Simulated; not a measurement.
```
Mg O
1.0
    -1.58398    2.74354    0.00000
     1.58398    2.74354    0.00000
     0.00000    1.82903   -3.45688
Mg O
1 2
Cartesian
  0.0000 0.0000 0.0000
  -0.0353 3.7288 -2.4629
  0.0353 3.5873 -0.9940
```

Space group P-1; a cell that goes back to a database of computed crystals (as listed there, or changed since), not necessarily the ambient phase; not relaxed (largest force 0.5 eV/Å); PAW files of the earlier set (soft_1).

Method: DFT PBEsol, scalar-relativistic, plane waves, PAW.

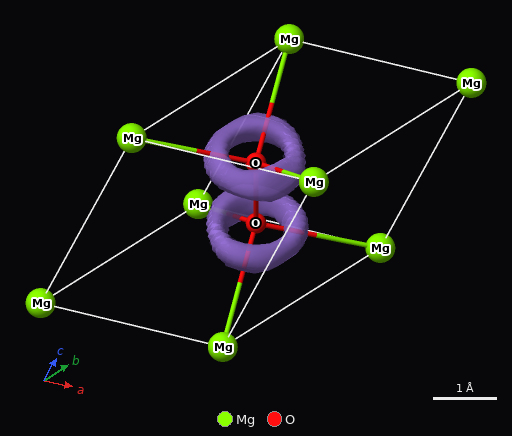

MgO₂. Isosurface of the electron localisation function at 0.85 (purple), seen at an oblique angle. Core shells and regions of very low density are left out. Sticks mark near contacts.

Core electrons are frozen (PAW), and the valence fields are smoothed inside the atomic spheres.

> What do the ELF domains correspond to?

The ELF exceeds this value in two regions wrapped around O (the valence shell of each), counted in one cell of 3 atoms. Regions shared between cells count once.

Values along some short contacts:
O–O (1.48 Å): the ELF peaks at about 0.70 between the atoms. Mg–O (2.02 Å): the ELF peaks at about 0.85 in the valence shell of O, 0.6 Å from its nucleus, and is about 0.35 at the midpoint; a largely ionic contact.

> Does the calculation make it a metal, or give it a gap?

It is gapped, with a Kohn–Sham gap of 2.3 eV at the computed k-points (the band edges may lie off the mesh, which would make the gap smaller).

Run time: the PBEsol single point behind this (3 atoms in its input) took 75 s of wall time on one thread of Arm Neoverse N1, with a peak memory of 0.65 GiB. Launch command: `dft run input.yaml --threads 1 --pin off --max-ram 2048MiB --backend cpu --events-out ev --progress --plain --runs-dir out`. The host was shared, and the program was a development build.
